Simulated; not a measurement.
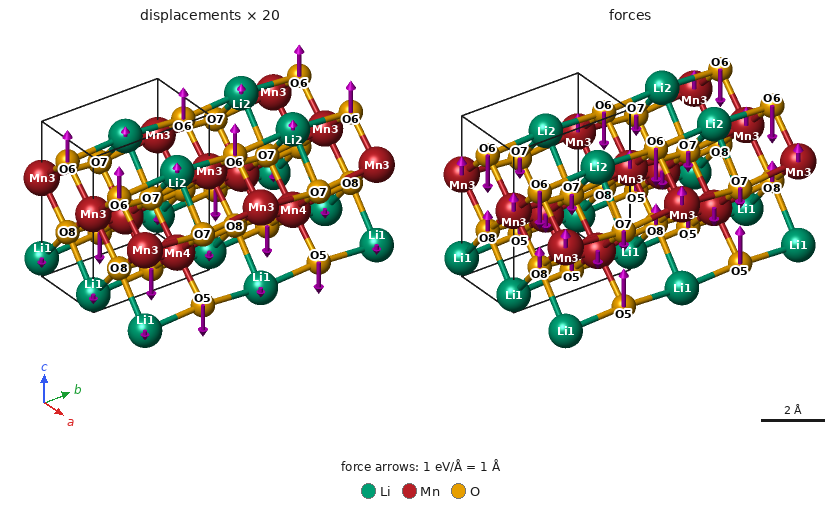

Left: a symmetric starting cell of LiMnO₂, with purple arrows for the displacements applied to it (without the part that the change of the cell carries along). Right: the displaced structure with the computed forces. Besides, the cell is strained by +3.5 % along c, +0.6 % along a, +0.4 % along b (volume +4.6 %). The picture is a ball-and-stick view of the cell of the calculation, repeated 2 × 2 × 1 with one cell outlined, seen from a free direction.

Level of theory: DFT PBE, scalar-relativistic, plane waves, PAW. Settings: plane-wave cutoff 420 eV; k-point mesh 12 × 8 × 6; occupations gaussian; smearing width 0.05 eV; collinear spin.

Q: Describe the distortion and the response.

A: Atoms are displaced by up to 0.06 Å (root mean square over those that move 0.04 Å) relative to the cell: Li2 0.02 Å along +c, O6 0.06 Å along +c. No relaxation follows. The starting cell wasn't computed here and needn't be at equilibrium, so pressure and forces aren't due to the change alone. The pressure is −5.6 GPa (not all of it need come from the change, since the unchanged cell can be under pressure at this level too). The principal stresses (compression positive) are 1.2 GPa along b, −4.5 GPa along a, −13.4 GPa along c. The largest forces, 1.4 eV/Å, act on O5 and O6; on O5 it points along +c. The forces mostly point back along the displacements (cosine −0.83). Near-neighbour distances before and after: Mn–O 1.901 → 1.979 Å, Li–O 2.157 → 2.213 Å, Mn–O 1.945 → 1.991 Å, Li–O 2.045 → 2.033 Å. The space group stays Pmmn (No. 59).

Run time: the PBE single point behind this (8 atoms in its input) took 44 s on one thread of Intel Xeon 6975P-C (Granite Rapids), with a peak memory of 0.89 GiB. Command: `dft run input.yaml --threads 1 --pin off --max-ram 2560MiB --backend cpu --events-out ev --progress --plain --runs-dir out`. The host was shared, so the time is rough. The program was a development build.
